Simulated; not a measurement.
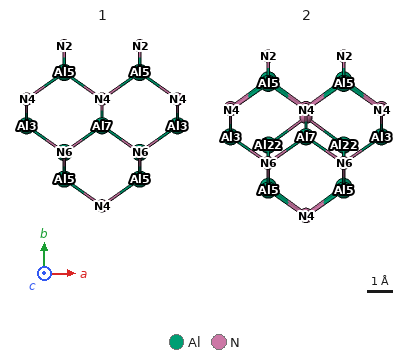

Two geometries of an interface cell of composition AlN, drawn at one scale. One is the start of a relaxation, the other its converged end. Style: ball-and-stick. Shown: the atoms within 4.2 Å of the atom that moves most (axes of the cell of the calculation), along the c axis.

Method: DFT PBE, scalar-relativistic, plane waves, PAW. Set-up: plane-wave cutoff 420 eV; k-point mesh 8 × 6 × 2; occupations gaussian; smearing width 0.05 eV; no spin polarisation; cell relaxed at fixed a, b, alpha, beta, gamma; force threshold 0.02 eV/Å; at most 45 steps.

Q: Which one is relaxed?

A: Structure 2 is the relaxed one. Case: antiphase boundary on (1 1 0), species swapped. The energy falls by 7.371 eV per cell of the calculation in 7 accepted moves (10 points after the start). Largest force component: 8.5 eV/Å at the start, 0.0025 eV/Å at the end. The pressure goes from 13.24 to 2.74 GPa. The line search rejected the trial step at point 4 of the run, counted from 0. The SCF was repeated twice at an unchanged geometry on a basis and grid sized afresh for the cell, which shifted the energy by 11.2 meV per cell of the calculation at most. The largest moves relative to the cell, 0.46 Å, are those of Al atoms. By element the largest moves are Al 0.46 Å, N 0.45 Å. Cell: a unchanged at 3.114 Å, b unchanged at 4.403 Å, c 18.681 → 18.929 Å (+1.3 %). Volume +1.3 %. Among the contacts that change: Al–Al 1.907 → 2.451 Å, N–N 1.907 → 1.594 Å, Al–N 1.907 → 1.984 Å, Al–N 1.907 → 1.936 Å. Among the angles between lasting bonds that change: Al–N–Al 109.5° → 103.1°, N–Al–Al 109.5° → 104.5°, N–Al–N 109.5° → 113.9°. The run took 15 min on 2 threads of Intel(R) Xeon(R) Processor @ 2.50GHz (Skylake/Cascade Lake), on a shared host, peak memory 0.95 GiB.
